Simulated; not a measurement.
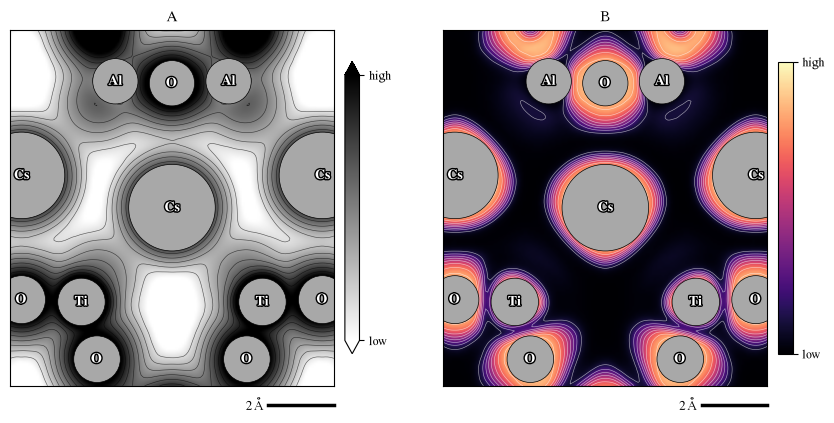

CsTiAlO4: 2 fields on the (100) plane of the conventional cell, with unlabelled colour scales. Grey discs cover the atomic cores.

Space group Imm2; a cell that goes back to a database of computed crystals (as listed there, or changed since), not necessarily the ambient phase; computed without spin polarisation.

Level of theory: DFT, PBE, plane-wave PAW, default files, scalar-relativistic.

```cif
data_structure
_symmetry_space_group_name_H-M 'P 1'
_symmetry_Int_Tables_number 1
_cell_length_a 5.8216
_cell_length_b 9.1620
_cell_length_c 10.1445
_cell_angle_alpha 90.000
_cell_angle_beta 90.000
_cell_angle_gamma 90.000
_cell_volume 541.09
loop_
_atom_site_label
_atom_site_type_symbol
_atom_site_fract_x
_atom_site_fract_y
_atom_site_fract_z
_atom_site_occupancy
Cs1 Cs 0.50000 0.00000 0.45151 1
Cs2 Cs 0.00000 0.50000 0.95151 1
Cs3 Cs 0.00000 0.00000 0.04833 1
Cs4 Cs 0.50000 0.50000 0.54833 1
Ti1 Ti 0.50000 0.30075 0.16855 1
Ti2 Ti 0.00000 0.80075 0.66855 1
Ti3 Ti 0.00000 0.19925 0.66855 1
Ti4 Ti 0.50000 0.69925 0.16855 1
Al1 Al 0.00000 0.31190 0.33079 1
Al2 Al 0.50000 0.81190 0.83079 1
Al3 Al 0.00000 0.68810 0.33078 1
Al4 Al 0.50000 0.18810 0.83078 1
O1 O 0.24465 0.76737 0.25191 1
O2 O 0.74465 0.26737 0.75191 1
O3 O 0.25535 0.26737 0.75191 1
O4 O 0.75535 0.76737 0.25191 1
O5 O 0.24465 0.23263 0.25191 1
O6 O 0.74465 0.73263 0.75191 1
O7 O 0.75535 0.23263 0.25191 1
O8 O 0.25535 0.73263 0.75191 1
O9 O 0.00000 0.25094 0.49676 1
O10 O 0.50000 0.75094 0.99676 1
O11 O 0.00000 0.74906 0.49676 1
O12 O 0.50000 0.24906 0.99676 1
O13 O 0.00000 0.50000 0.32493 1
O14 O 0.50000 0.00000 0.82493 1
O15 O 0.00000 0.00000 0.67539 1
O16 O 0.50000 0.50000 0.17539 1
```

The panels show electron localisation function and valence pseudo-density in some order. Assign them.

Panel A: valence pseudo-density. Panel B: electron localisation function. From the grid: Al–O (1.72 Å): ρ at the midpoint is about 0.82 e/Å³; the ELF peaks at about 0.85 in the valence shell of O, 0.7 Å from its nucleus, and is about 0.80 at the midpoint. Ti–O (1.81 Å): ρ at the midpoint is about 1 e/Å³; the ELF peaks at about 0.80 in the valence shell of O, 0.6 Å from its nucleus, and is about 0.25 at the midpoint: no localised pair shows between them.

The run behind this (14 atoms in its input) took 85 s of wall time on one thread of Arm Neoverse V1. Command: `dft run input.yaml --threads 1 --pin off --max-ram 2560MiB --backend cpu --events-out ev --progress --plain --runs-dir out`. The host was shared with other jobs. The program was a development build.
